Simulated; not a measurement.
# A series of single points on SnO₂

System: SnO₂ (12 atoms in the cell).
Method: DFT LDA, scalar-relativistic, plane waves, PAW, PAW set soft_1, no spin polarisation.

The 5 runs differ only in the geometry, by a strain of the cell at fixed fractional positions. Against run 3, the strain is εxx = η and εyy = η. The structure derives from a Materials Project entry.

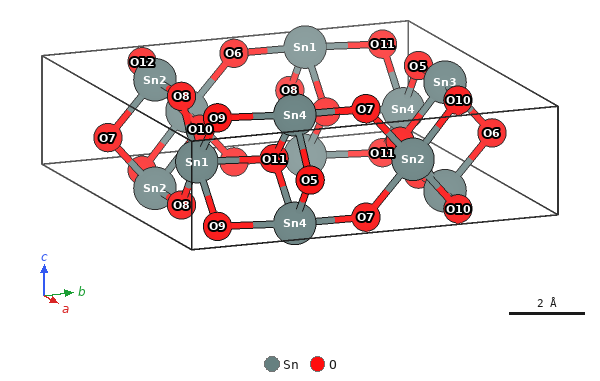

Figure 1. The structure of run 3 (ball-and-stick view of the cell 2 times as large as that of the calculation, set on its symmetry axes, seen slightly off an axis; atoms are numbered from 1 in the order of the input).

**Input of run 3**
```yaml
crystal:
  lattice:
    - [-5.2884188674, 5.2884188674, 1.4918]
    - [5.2884188674, -5.2884188674, 1.4918]
    - [5.2884188674, 5.2884188674, -1.4918]
  atoms:
    - { symbol: Sn, position: [0.3492364739, 0.1657776777, 0.5150141516] }
    - { symbol: Sn, position: [0.8342223223, 0.3492364739, 0.1834587963] }
    - { symbol: Sn, position: [0.1657776777, 0.6507635261, 0.8165412037] }
    - { symbol: Sn, position: [0.6507635261, 0.8342223223, 0.4849858484] }
    - { symbol: O, position: [0.1598071627, 0.4589293127, 0.6187364754] }
    - { symbol: O, position: [0.5410706873, 0.1598071627, 0.70087785] }
    - { symbol: O, position: [0.4589293127, 0.8401928373, 0.29912215] }
    - { symbol: O, position: [0.8401928373, 0.5410706873, 0.3812635246] }
    - { symbol: O, position: [0.8438354672, 0.7905350342, 0.6343705014] }
    - { symbol: O, position: [0.2094649658, 0.8438354672, 0.053300433] }
    - { symbol: O, position: [0.1561645328, 0.2094649658, 0.3656294986] }
    - { symbol: O, position: [0.7905350342, 0.1561645328, 0.946699567] }
basis:
  ecutwfc: 520.0
kpoints:
  mp_grid: { grid: [10, 10, 10] }
hamiltonian:
  xc: lda
  pseudopotentials: { kind: paw, paw: { folder: soft_1 } }
scf:
  occupations: { method: gaussian, width: 0.05 }
output:
  forces: true
  stress: true
  eigenvalues: true
```

Command:
```bash
dft run input.yaml --threads 4 --pin off --max-ram 8192MiB --backend cpu --events-out ev --progress --plain --runs-dir out
```

Run 2 differs from it as follows:
```diff
-    - [-5.2884188674, 5.2884188674, 1.4918]
-    - [5.2884188674, -5.2884188674, 1.4918]
-    - [5.2884188674, 5.2884188674, -1.4918]
+    - [-5.1033, 5.1033, 1.4918]
+    - [5.1033, -5.1033, 1.4918]
+    - [5.1033, 5.1033, -1.4918]
```

**Results, with one run withheld**

```csv
run,strain parameter η (%),"free energy per atom, from the lowest run given (meV)",pressure (GPa),gap on the mesh (eV)
1,−6.9996,325.10,53.76,4.05
2,−3.5005,?,?,?
3,0.0000,13.60,14.60,2.84
4,3.4997,0.00,2.97,2.30
5,6.9998,50.46,−5.19,1.84
```

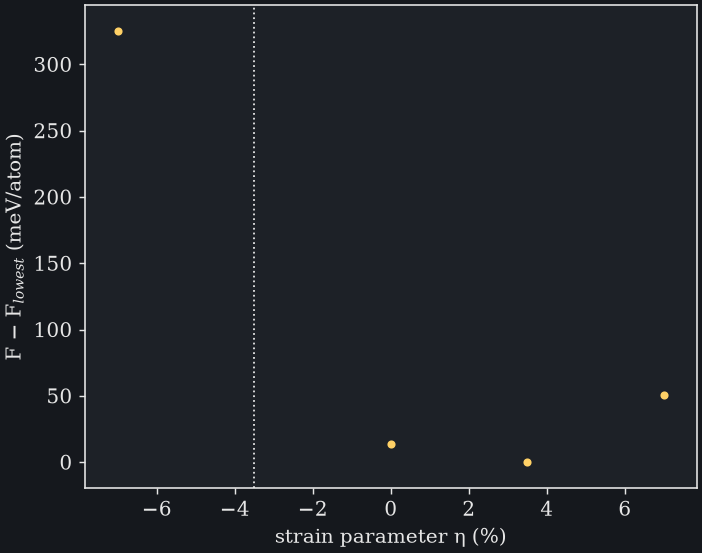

Figure 2. Free energy per atom of the runs given; the dotted line marks run 2.

Estimate the energy of run 2 from the others.

A quadratic polynomial in the coordinate, fitted to the 4 runs given, misses them by at most 6.70 meV per atom. With x = η − 0.8750, it reads F = 4.3255 − 13.308 x + 3.4695 x² (meV per atom). At run 2 it gives 128.98 meV per atom, and the run itself gives 112.68. The fit has its minimum at η = 2.7929 %. The gap on the mesh goes, without turning, from 4.05 eV in run 1 to 1.84 eV in run 5; run 2 has 3.46 eV. These are gaps of this functional on this mesh, which can miss the band edges; they aren't the measured gap.

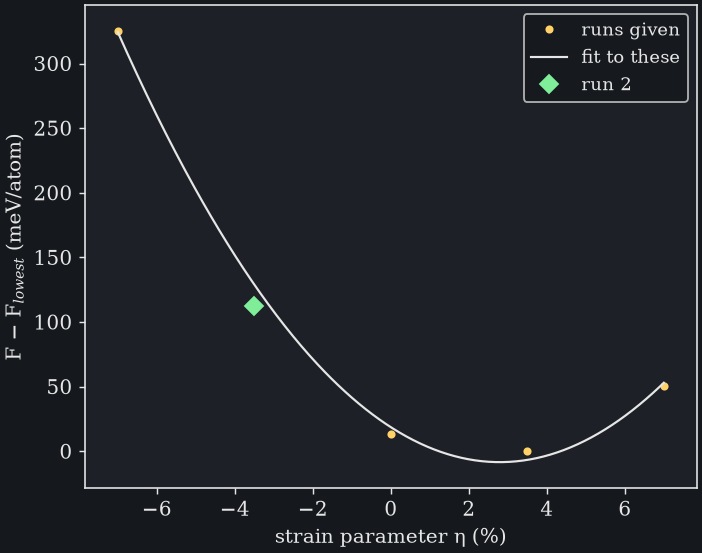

Figure 3. The fit and the withheld run.

**Output, shortened to warnings, some set-up lines, iterations and results (run 2)**
```
Warning: [file] the record states the generating functional pbe (its physics header spells it `PBE`), which answers neither for hamiltonian.xc's functional nor for the lda family's — results may be inconsistent (PPs are generated against a specific XC)
Warning: [file] the record states the generating functional pbe (its physics header spells it `PBE`), which answers neither for hamiltonian.xc's functional nor for the lda family's — results may be inconsistent (PPs are generated against a specific XC)
Basis set: ecut = 520 eV, 4189 PW (Γ), FFT grids on a1+a2, a2, a3
Symmetry: 8 space group operations
k-points: 144 of 1000
Initial density: superposition of atomic densities (chi_scale 0.1, normalization cell, long waves kept (reshape's long-wave potential 0.23 eV rms))
[...]
SCF iter   1: F=—  HF=-27960.273245 eV  |F-HF|=—  |Δ(HF+E_count)|=         —  Δρ=7.70e-2  dr2=7.99e0  ethr=3.10e-3  ⟨swp⟩=7.4  Hψ=40985  notcnv=0  defer=190
SCF iter   2: F=—  HF=-27958.188455 eV  |F-HF|=—  |Δ(HF+E_count)|=    2.08e0  Δρ=3.30e-2  dr2=1.18e0  ethr=3.10e-3  ⟨swp⟩=3.9  Hψ=21636  notcnv=0  defer=790
SCF iter   3: F=—  HF=-27957.862346 eV  |F-HF|=—  |Δ(HF+E_count)|=   3.26e-1  Δρ=1.10e-2  dr2=1.97e-1  ethr=1.13e-3  ⟨swp⟩=3.6  Hψ=16658  notcnv=0  defer=358
SCF iter   4: F=—  HF=-27957.807456 eV  |F-HF|=—  |Δ(HF+E_count)|=   5.49e-2  Δρ=2.24e-3  dr2=8.42e-3  ethr=1.90e-4  ⟨swp⟩=2.8  Hψ=12925  notcnv=0  defer=358
SCF iter   5: F=—  HF=-27957.808605 eV  |F-HF|=—  |Δ(HF+E_count)|=   1.15e-3  Δρ=7.19e-4  dr2=1.27e-3  ethr=8.10e-6  ⟨swp⟩=2.2  Hψ=13190  notcnv=0  defer=358
SCF iter   6: F=—  HF=-27957.809551 eV  |F-HF|=—  |Δ(HF+E_count)|=   9.46e-4  Δρ=5.06e-4  dr2=3.53e-4  ethr=1.22e-6  ⟨swp⟩=2.5  Hψ=15279  notcnv=0  defer=358
SCF iter   7: F=—  HF=-27957.809565 eV  |F-HF|=—  |Δ(HF+E_count)|=   1.48e-5  Δρ=1.79e-4  dr2=5.97e-5  ethr=3.39e-7  ⟨swp⟩=2.1  Hψ=12683  notcnv=0  defer=358
SCF iter   8: F=—  HF=-27957.809589 eV  |F-HF|=—  |Δ(HF+E_count)|=   2.31e-5  Δρ=3.47e-5  dr2=4.79e-6  ethr=5.74e-8  ⟨swp⟩=2.0  Hψ=11748  notcnv=0  defer=358
SCF iter   9: F=—  HF=-27957.809599 eV  |F-HF|=—  |Δ(HF+E_count)|=   1.01e-5  Δρ=8.39e-6  dr2=1.77e-7  ethr=4.60e-9  ⟨swp⟩=2.0  Hψ=11962  notcnv=0  defer=358
SCF iter  10: F=-27957.809599 eV  HF=-27957.809599 eV  |F-HF|=6.00e-9  |Δ(HF+E_count)|=   4.58e-7  Δρ=3.43e-6  dr2=1.92e-8  ethr=9.62e-11  ⟨swp⟩=16.2  Hψ=48706  notcnv=0
SCF 1 converged in 10 iterations: F = -27957.809599 eV  dr2 = 1.92e-8
SCF converged after 10 iterations
Free energy (F): -27957.809599 eV
Harris-Foulkes:  -27957.809599 eV  (|F-HF|=6.00e-9)
Internal energy: -27957.809599 eV  (E = F + TS)
E sigma→0 (E₀):  -27957.809599 eV
Fermi energy:    8.757362 eV
--- Per-component energies (eV) ---
  E_band       = -440.887527
  E_kinetic    = 2071.109491
  E_local      = -10765.181237  (includes V_loc(G=0)·N_el)
  E_nonlocal   = 1047.829854
  E_hartree    = 4978.407996
  E_xc         = -1070.016582
  E_vxc        = -1059.113032  (∫ρ·V_xc dr)
  E_paw        = -18143.588203  (= ΣΔE_a)
  E_vpaw       = -1692.347988  (= ΣTr[D̂ρ^β])
  E_aug_tail   = 0.002102  (compensation charges beyond the density's cutoff)
  E_ewald      = -6078.847954
  E_core_change = 2.474936  (= ΣΔE_core)
  E_smearing   = -0.000000  (= −TS)
  E_closure    = -0.000000  (closes the sum)
  Σ components = -27957.809599   (vs F -27957.809599, Δ=0.00e0)
--- Forces (eV/Å), atoms counted from 1 ---
  atom   1  Sn    -0.28092859     0.15656268    -0.00000000
  atom   2  Sn     0.15656268     0.28092859     0.00000000
  atom   3  Sn    -0.15656268    -0.28092859    -0.00000000
  atom   4  Sn     0.28092859    -0.15656268     0.00000000
  atom   5  O      0.64224121     0.11577671    -0.00000000
  atom   6  O      0.11577671    -0.64224121     0.00000000
  atom   7  O     -0.11577671     0.64224121     0.00000000
  atom   8  O     -0.64224121    -0.11577671    -0.00000000
  atom   9  O      1.85806196     1.09459588     0.00000000
  atom  10  O      1.09459588    -1.85806196     0.00000000
  atom  11  O     -1.85806196    -1.09459588     0.00000000
  atom  12  O     -1.09459588     1.85806196     0.00000000
  max |Σ_I F_I| component: 2.22e-16 eV/Å
--- Stress (GPa, compression-positive) ---
       25.665832       0.000000       0.000000
       -0.000000      25.665832       0.000000
        0.000000       0.000000      41.597198
  P = ⅓ Tr σ = 30.9763 GPa (309.763 kbar)
```

The program warns: the PAW datasets were made with another functional.

Timing: 5 timed runs behind this (LDA single point; inputs of 12 atoms) needed 20 to 25 s of wall time each (median 23 s), on 4 threads of AMD EPYC 7R43 (Zen 3). The hosts were shared, so the times are rough. The program was a development build.
